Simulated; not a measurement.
**Two runs on C**

System: C (slab, 30 atoms in the cell).
Method of run A: DFT PBEsol, scalar-relativistic, plane waves, PAW, no spin polarisation.

The structure derives from an entry of the Crystallography Open Database. Text and figures count atoms from 1; the logs count them from 0 in places.

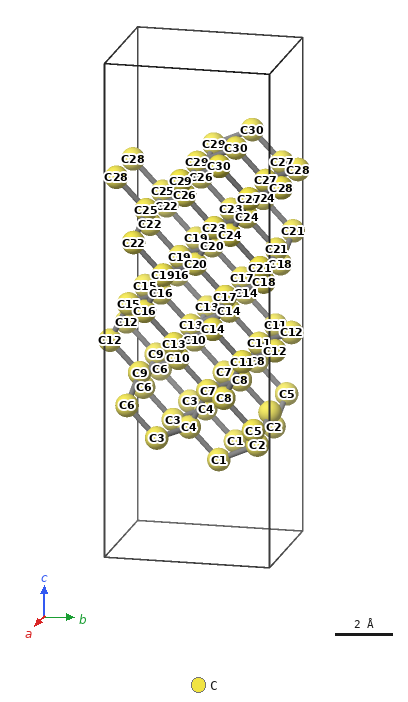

**Figure 1.** The structure (ball-and-stick view of the 2 × 1 repeat of the cell, with the vacuum cut short, seen slightly off an axis; atoms are numbered from 1 in the order of the input). Near neighbours in the crystal (not all of them lie inside the picture): C has 2 C at 1.53 to 1.56 Å; C has 3 C at 1.53 to 1.56 Å; C has 4 C at 1.53 to 1.56 Å.

## The input, run A
```yaml
crystal:
  lattice:
    - [2.4988149677, 0.0, 0.0]
    - [0.0, 6.0037306975, 0.0]
    - [0.0, 0.0, 26.1214698869]
  atoms:
    - { symbol: C, position: [0.5, 0.6430670078, 0.2871201365] }
    - { symbol: C, position: [0.5, 0.8766262055, 0.3109738351] }
    - { symbol: C, position: [0.0, 0.3162980789, 0.3253969011] }
    - { symbol: C, position: [0.5, 0.463241741, 0.3301122174] }
    - { symbol: C, position: [0.0, 0.9029136144, 0.3445352834] }
    - { symbol: C, position: [0.0, 0.1364728121, 0.368388982] }
    - { symbol: C, position: [0.5, 0.5761446855, 0.382812048] }
    - { symbol: C, position: [0.0, 0.7230883477, 0.3875273643] }
    - { symbol: C, position: [0.5, 0.1627602211, 0.4019504303] }
    - { symbol: C, position: [0.5, 0.3963194188, 0.4258041289] }
    - { symbol: C, position: [0.0, 0.8359912922, 0.440227195] }
    - { symbol: C, position: [0.5, 0.9829349543, 0.4449425112] }
    - { symbol: C, position: [0.0, 0.4226068277, 0.4593655773] }
    - { symbol: C, position: [0.0, 0.6561660254, 0.4832192758] }
    - { symbol: C, position: [0.5, 0.0958378988, 0.4976423419] }
    - { symbol: C, position: [0.0, 0.2427815609, 0.5023576581] }
    - { symbol: C, position: [0.5, 0.6824534343, 0.5167807242] }
    - { symbol: C, position: [0.5, 0.916012632, 0.5406344227] }
    - { symbol: C, position: [0.0, 0.3556845054, 0.5550574888] }
    - { symbol: C, position: [0.5, 0.5026281676, 0.559772805] }
    - { symbol: C, position: [0.0, 0.942300041, 0.5741958711] }
    - { symbol: C, position: [0.0, 0.1758592387, 0.5980495697] }
    - { symbol: C, position: [0.5, 0.6155311121, 0.6124726357] }
    - { symbol: C, position: [0.0, 0.7624747742, 0.617187952] }
    - { symbol: C, position: [0.5, 0.2021466476, 0.631611018] }
    - { symbol: C, position: [0.5, 0.4357058453, 0.6554647166] }
    - { symbol: C, position: [0.0, 0.8753777187, 0.6698877826] }
    - { symbol: C, position: [0.5, 0.0223213809, 0.6746030989] }
    - { symbol: C, position: [0.0, 0.4619932543, 0.6890261649] }
    - { symbol: C, position: [0.0, 0.6955524519, 0.7128798635] }
basis:
  ecutwfc: 420
kpoints:
  mp_grid: { grid: [11, 5, 1] }
hamiltonian:
  xc: pbesol
scf:
  occupations: { method: gaussian, width: 0.05 }
output:
  forces: true
  stress: true
  eigenvalues: true
efield:
  axis: 3
  dipole_correction: true
  ramp_width: 0.04
```

Command:
```bash
dft run input.yaml --threads 4 --pin off --max-ram 10240MiB --backend cpu --events-out ev --progress --plain --runs-dir out
```

Hardware: 4 threads of AMD EPYC (Zen 3), 32 GiB of memory available, shared host.

## Output, shortened to warnings, some set-up lines, iterations and results (run A)
```
Basis set: ecut = 420 eV, 7631 PW (Γ), exchange–correlation on 36×90×360 points (8 copies of the dense FFT grid, shifted against one another)
Symmetry: 2 space group operations
k-points: 18 of 55 (time reversal used)
Initial density: superposition of atomic densities (neutral atoms: chi_scale 0, normalization atom), corrected by the library's trained network
[...]
SCF iter   1: F=—  HF=-7384.122779 eV  |F-HF|=—  |Δ(HF+E_count)|=         —  Δρ=1.42e-2  dr2=2.86e0  ethr=1.77e-3  p=0.000 e·Å  D=2.82e-11 V/Å  ΔV_dip=-0.00 eV  …
SCF iter   2: F=—  HF=-7383.894232 eV  |F-HF|=—  |Δ(HF+E_count)|=   2.29e-1  Δρ=7.85e-3  dr2=7.05e-1  ethr=1.77e-3  p=-0.000 e·Å  D=-3.81e-5 V/Å  ΔV_dip=0.00 eV  …
SCF iter   3: F=—  HF=-7383.830951 eV  |F-HF|=—  |Δ(HF+E_count)|=   6.33e-2  Δρ=4.51e-3  dr2=2.30e-1  ethr=5.88e-4  p=-0.000 e·Å  D=-6.46e-5 V/Å  ΔV_dip=0.00 eV  …
SCF iter   4: F=—  HF=-7383.815507 eV  |F-HF|=—  |Δ(HF+E_count)|=   1.54e-2  Δρ=3.19e-3  dr2=9.86e-2  ethr=1.91e-4  p=0.000 e·Å  D=2.78e-5 V/Å  ΔV_dip=-0.00 eV  …
SCF iter   5: F=—  HF=-7383.803767 eV  |F-HF|=—  |Δ(HF+E_count)|=   1.17e-2  Δρ=1.04e-3  dr2=8.20e-3  ethr=8.22e-5  p=-0.000 e·Å  D=-3.29e-5 V/Å  ΔV_dip=0.00 eV  …
SCF iter   6: F=—  HF=-7383.803047 eV  |F-HF|=—  |Δ(HF+E_count)|=   7.20e-4  Δρ=3.85e-4  dr2=9.76e-4  ethr=6.83e-6  p=-0.000 e·Å  D=-2.55e-6 V/Å  ΔV_dip=0.00 eV  …
SCF iter   7: F=—  HF=-7383.802950 eV  |F-HF|=—  |Δ(HF+E_count)|=   9.70e-5  Δρ=1.65e-4  dr2=1.62e-4  ethr=8.13e-7  p=-0.000 e·Å  D=-2.86e-7 V/Å  ΔV_dip=0.00 eV  …
SCF iter   8: F=—  HF=-7383.802948 eV  |F-HF|=—  |Δ(HF+E_count)|=   1.74e-6  Δρ=6.59e-5  dr2=2.88e-5  ethr=1.35e-7  p=-0.000 e·Å  D=-3.59e-7 V/Å  ΔV_dip=0.00 eV  …
SCF iter   9: F=—  HF=-7383.802836 eV  |F-HF|=—  |Δ(HF+E_count)|=   1.13e-4  Δρ=2.15e-5  dr2=3.18e-6  ethr=2.40e-8  p=0.000 e·Å  D=1.64e-6 V/Å  ΔV_dip=-0.00 eV  …
SCF iter  10: F=—  HF=-7383.802836 eV  |F-HF|=—  |Δ(HF+E_count)|=   5.11e-7  Δρ=8.84e-6  dr2=5.24e-7  ethr=2.65e-9  p=0.000 e·Å  D=5.26e-7 V/Å  ΔV_dip=-0.00 eV  …
SCF iter  11: F=-7383.802837 eV  HF=-7383.802837 eV  |F-HF|=4.04e-8  |Δ(HF+E_count)|=   4.37e-7  Δρ=3.41e-6  dr2=9.57e-8  ethr=8.33e-11  p=-0.000 e·Å  D=-1.28e-8 V/Å  …
SCF 1 converged in 11 iterations: F = -7383.802837 eV  dr2 = 9.57e-8
SCF converged after 11 iterations
Free energy (F): -7383.802837 eV
Harris-Foulkes:  -7383.802837 eV  (|F-HF|=4.04e-8)
Internal energy: -7383.787800 eV  (E = F + TS)
E sigma→0 (E₀):  -7383.795318 eV
Entropy (-TS):   -0.015037 eV (-0.501 meV/atom)
Fermi energy:    2.051785 eV
Dipole field:    D = 0.000135 V/Å  (p = 0.000293 e·Å, saw-weighted, corrected)
Work function:   Φ+ = 6.7519 eV   Φ− = 6.7554 eV
Levels:          The Fermi level and band energies are counted from a zero that moves with the ramp; work functions are not
--- Per-component energies (eV) ---
  E_band       = -814.341083
  E_kinetic    = 2716.148577
  E_local      = -123230.043949  (includes V_loc(G=0)·N_el)
  E_nonlocal   = 802.884778
  E_hartree    = 60440.258692
  E_xc         = -1435.304367
  E_vxc        = -1785.849435  (∫ρ·V_xc dr)
  E_paw        = -2855.778471  (= ΣΔE_a)
  E_vpaw       = -198.014218  (= ΣTr[D̂ρ^β])
  E_aug_tail   = 0.000249  (compensation charges beyond the density's cutoff)
  E_efield     = 0.000000  (sawtooth field / dipole correction)
  E_vefield    = 0.000000  (∫n·V_field dr)
  E_ewald      = 56177.413676
  E_core_change = 0.633015  (= ΣΔE_core)
  E_smearing   = -0.015037  (= −TS)
  E_closure    = 0.000000  (closes the sum)
  Σ components = -7383.802837   (vs F -7383.802837, Δ=0.00e0)
--- Forces (eV/Å), atoms counted from 1 ---
  atom   1  C      0.00000000     4.15304783     2.54253059
  atom   2  C     -0.00000000    -4.93337543     0.76838533
  atom   3  C      0.00000000     1.13444511     3.13175954
  atom   4  C     -0.00000000    -2.03994833    -3.71556174
  atom   5  C      0.00000000     1.62815546    -2.48563009
  atom   6  C      0.00000000     0.42451098    -0.73444167
  atom   7  C      0.00000000     0.30500655     0.79018126
  atom   8  C     -0.00000000    -0.76470933    -0.11416088
  atom   9  C      0.00000000     0.05273526    -0.11746415
  atom  10  C     -0.00000000    -0.02593344     0.01053676
  atom  11  C      0.00000000     0.16557079     0.04168054
  atom  12  C      0.00000000    -0.05955688    -0.10911348
  atom  13  C      0.00000000    -0.01283308    -0.07079753
  atom  14  C     -0.00000000    -0.04385263     0.07588996
  atom  15  C      0.00000000     0.03836308     0.08276625
  atom  16  C      0.00000000    -0.03845644    -0.08267687
  atom  17  C      0.00000000     0.04396915    -0.07590330
  atom  18  C     -0.00000000     0.01284120     0.07069350
  atom  19  C      0.00000000     0.05951449     0.10915341
  atom  20  C     -0.00000000    -0.16557900    -0.04162167
  atom  21  C      0.00000000     0.02595089    -0.01061141
  atom  22  C     -0.00000000    -0.05270707     0.11744125
  atom  23  C      0.00000000     0.76467861     0.11417831
[...]
```

For run B the input was changed thus:
```diff
+  mixing: { beta: 0.02 }
+  max_iter: 89
```

Predict how the results change.

Both reach the same energy, so the change doesn't alter the result. The SCF takes 12 iterations against 11.

## Output, shortened to warnings, some set-up lines, iterations and results (run B)
```
Basis set: ecut = 420 eV, 7631 PW (Γ), exchange–correlation on 36×90×360 points (8 copies of the dense FFT grid, shifted against one another)
Symmetry: 2 space group operations
k-points: 18 of 55 (time reversal used)
Initial density: superposition of atomic densities (neutral atoms: chi_scale 0, normalization atom), corrected by the library's trained network
[...]
SCF iter   1: F=—  HF=-7384.122779 eV  |F-HF|=—  |Δ(HF+E_count)|=         —  Δρ=1.42e-2  dr2=2.86e0  ethr=1.77e-3  p=0.000 e·Å  D=2.82e-11 V/Å  ΔV_dip=-0.00 eV  …
SCF iter   2: F=—  HF=-7384.108797 eV  |F-HF|=—  |Δ(HF+E_count)|=   1.40e-2  Δρ=1.39e-2  dr2=2.75e0  ethr=1.77e-3  p=-0.000 e·Å  D=-7.62e-7 V/Å  ΔV_dip=0.00 eV  …
SCF iter   3: F=—  HF=-7383.872173 eV  |F-HF|=—  |Δ(HF+E_count)|=   2.37e-1  Δρ=6.06e-3  dr2=7.59e-1  ethr=1.77e-3  p=0.000 e·Å  D=2.07e-4 V/Å  ΔV_dip=-0.01 eV  …
SCF iter   4: F=—  HF=-7383.830669 eV  |F-HF|=—  |Δ(HF+E_count)|=   4.15e-2  Δρ=4.50e-3  dr2=2.17e-1  ethr=6.33e-4  p=0.000 e·Å  D=2.08e-4 V/Å  ΔV_dip=-0.01 eV  …
SCF iter   5: F=—  HF=-7383.805848 eV  |F-HF|=—  |Δ(HF+E_count)|=   2.48e-2  Δρ=1.75e-3  dr2=2.62e-2  ethr=1.81e-4  p=-0.000 e·Å  D=-1.02e-5 V/Å  ΔV_dip=0.00 eV  …
SCF iter   6: F=—  HF=-7383.803321 eV  |F-HF|=—  |Δ(HF+E_count)|=   2.53e-3  Δρ=7.34e-4  dr2=5.37e-3  ethr=2.18e-5  p=0.000 e·Å  D=2.83e-5 V/Å  ΔV_dip=-0.00 eV  …
SCF iter   7: F=—  HF=-7383.802981 eV  |F-HF|=—  |Δ(HF+E_count)|=   3.40e-4  Δρ=3.04e-4  dr2=8.09e-4  ethr=4.47e-6  p=0.000 e·Å  D=1.22e-5 V/Å  ΔV_dip=-0.00 eV  …
SCF iter   8: F=—  HF=-7383.802948 eV  |F-HF|=—  |Δ(HF+E_count)|=   3.34e-5  Δρ=1.37e-4  dr2=1.62e-4  ethr=6.74e-7  p=0.000 e·Å  D=7.61e-6 V/Å  ΔV_dip=-0.00 eV  …
SCF iter   9: F=—  HF=-7383.802943 eV  |F-HF|=—  |Δ(HF+E_count)|=   4.82e-6  Δρ=5.14e-5  dr2=2.02e-5  ethr=1.35e-7  p=0.000 e·Å  D=3.75e-6 V/Å  ΔV_dip=-0.00 eV  …
SCF iter  10: F=—  HF=-7383.802836 eV  |F-HF|=—  |Δ(HF+E_count)|=   1.07e-4  Δρ=2.11e-5  dr2=3.50e-6  ethr=1.69e-8  p=0.000 e·Å  D=3.84e-7 V/Å  ΔV_dip=-0.00 eV  …
SCF iter  11: F=—  HF=-7383.802837 eV  |F-HF|=—  |Δ(HF+E_count)|=   5.44e-7  Δρ=6.43e-6  dr2=3.03e-7  ethr=2.91e-9  p=-0.000 e·Å  D=-3.02e-7 V/Å  ΔV_dip=0.00 eV  …
SCF iter  12: F=-7383.802837 eV  HF=-7383.802837 eV  |F-HF|=4.25e-8  |Δ(HF+E_count)|=   2.09e-7  Δρ=3.12e-6  dr2=8.82e-8  ethr=8.33e-11  p=-0.000 e·Å  D=-1.03e-6 V/Å  …
SCF 1 converged in 12 iterations: F = -7383.802837 eV  dr2 = 8.82e-8
SCF converged after 12 iterations
Free energy (F): -7383.802837 eV
Harris-Foulkes:  -7383.802837 eV  (|F-HF|=4.25e-8)
Internal energy: -7383.787800 eV  (E = F + TS)
E sigma→0 (E₀):  -7383.795318 eV
Entropy (-TS):   -0.015037 eV (-0.501 meV/atom)
Fermi energy:    2.051755 eV
Dipole field:    D = 0.000150 V/Å  (p = 0.000325 e·Å, saw-weighted, corrected)
Work function:   Φ+ = 6.7516 eV   Φ− = 6.7556 eV
Levels:          The Fermi level and band energies are counted from a zero that moves with the ramp; work functions are not
--- Per-component energies (eV) ---
  E_band       = -814.345568
  E_kinetic    = 2716.148699
  E_local      = -123230.051819  (includes V_loc(G=0)·N_el)
  E_nonlocal   = 802.884786
  E_hartree    = 60440.266479
  E_xc         = -1435.304416
  E_vxc        = -1785.849498  (∫ρ·V_xc dr)
  E_paw        = -2855.778469  (= ΣΔE_a)
  E_vpaw       = -198.014188  (= ΣTr[D̂ρ^β])
  E_aug_tail   = 0.000249  (compensation charges beyond the density's cutoff)
  E_efield     = 0.000000  (sawtooth field / dipole correction)
  E_vefield    = 0.000000  (∫n·V_field dr)
  E_ewald      = 56177.413676
  E_core_change = 0.633015  (= ΣΔE_core)
  E_smearing   = -0.015037  (= −TS)
  E_closure    = 0.000000  (closes the sum)
  Σ components = -7383.802837   (vs F -7383.802837, Δ=0.00e0)
--- Forces (eV/Å), atoms counted from 1 ---
  atom   1  C      0.00000000     4.15307457     2.54252993
  atom   2  C     -0.00000000    -4.93341392     0.76840163
  atom   3  C      0.00000000     1.13445151     3.13174789
  atom   4  C     -0.00000000    -2.04003120    -3.71562865
  atom   5  C      0.00000000     1.62815672    -2.48563208
  atom   6  C      0.00000000     0.42454599    -0.73444920
  atom   7  C      0.00000000     0.30508285     0.79020269
  atom   8  C     -0.00000000    -0.76468994    -0.11416056
  atom   9  C      0.00000000     0.05267392    -0.11743949
  atom  10  C     -0.00000000    -0.02593577     0.01061532
  atom  11  C      0.00000000     0.16558189     0.04162502
  atom  12  C      0.00000000    -0.05951959    -0.10915957
  atom  13  C      0.00000000    -0.01279081    -0.07069517
  atom  14  C     -0.00000000    -0.04399407     0.07583700
  atom  15  C      0.00000000     0.03840419     0.08273394
  atom  16  C      0.00000000    -0.03837271    -0.08273119
  atom  17  C      0.00000000     0.04391366    -0.07592095
  atom  18  C     -0.00000000     0.01287100     0.07074190
  atom  19  C      0.00000000     0.05951432     0.10915749
  atom  20  C     -0.00000000    -0.16561016    -0.04159786
  atom  21  C      0.00000000     0.02597717    -0.01059002
  atom  22  C     -0.00000000    -0.05273389     0.11742648
  atom  23  C      0.00000000     0.76464976     0.11418563
[...]
```

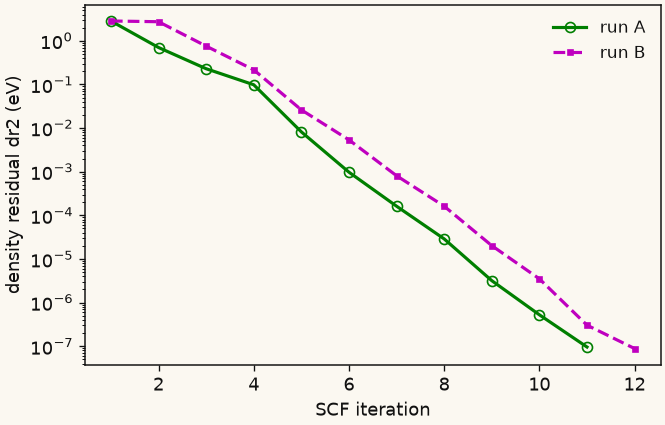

**Figure 2.** Convergence of the two runs: density residual dr2 against the SCF iteration. Run A takes 11 iterations in all, and run B takes 12.

## The two runs side by side

```csv
quantity,run A,run B
outcome,converged,converged
free energy per atom (eV),−246.1268,−246.1268
"energy per atom, smearing taken to zero (eV)",−246.1265,−246.1265
gap on the mesh (eV),0.00,0.00
work function (eV),6.75,6.75
largest force (eV/Å),4.993,4.993
SCF iterations,11,12
irreducible k-points,18,18
plane waves at Γ,7631,7631
wall time (shared host),25 s,25 s
```
